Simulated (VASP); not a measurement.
The compound is InAs (space group P6_3mc, No. 186), taken as the end point of a relaxation with VASP Kohn-Sham DFT of a periodic cell, LDA, VASP PAW LDA potentials, recommended in VASP 6.6.1.

```xyz
4
Lattice="4.2562 0.0000 0.0000 -2.1281 3.6860 0.0000 0.0000 0.0000 6.9947" Properties=species:S:1:pos:R:3 pbc="T T T"
In    0.0000    2.4573    0.0041
In    2.1281    1.2287    3.5015
As    0.0000    2.4573    2.6224
As    2.1281    1.2287    6.1198
```

Describe how the polyhedra about In are linked (bonds: As–In below 2.9 Å).

In: InAs4 tetrahedron, sharing corners with twelve neighbours.

They form a three-dimensional framework of corner-sharing tetrahedra.

Centre to centre across a shared corner: 4.26 to 4.27 Å.

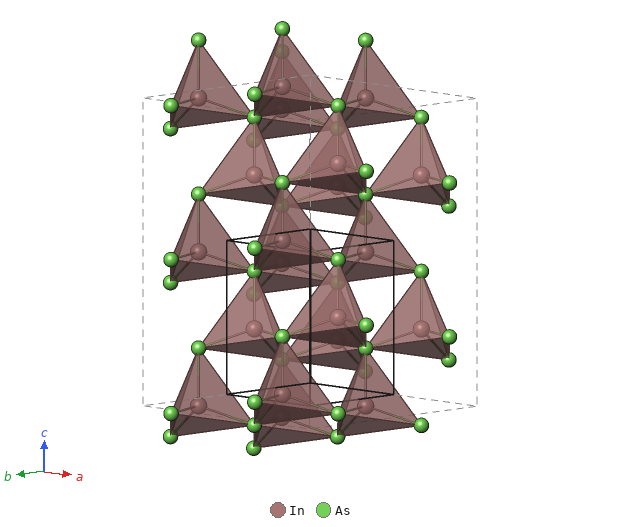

Polyhedra are drawn about In (bonds: As–In below 2.9 Å); other atoms are plain spheres.

The LDA cell relaxation behind this (4 atoms in its input) took 3.2 min (wall time) on one MPI rank of Intel Xeon Platinum 8488C (Sapphire Rapids). Command: `mpirun -np 1 vasp_std > vasp.out`. The host was shared with other jobs.
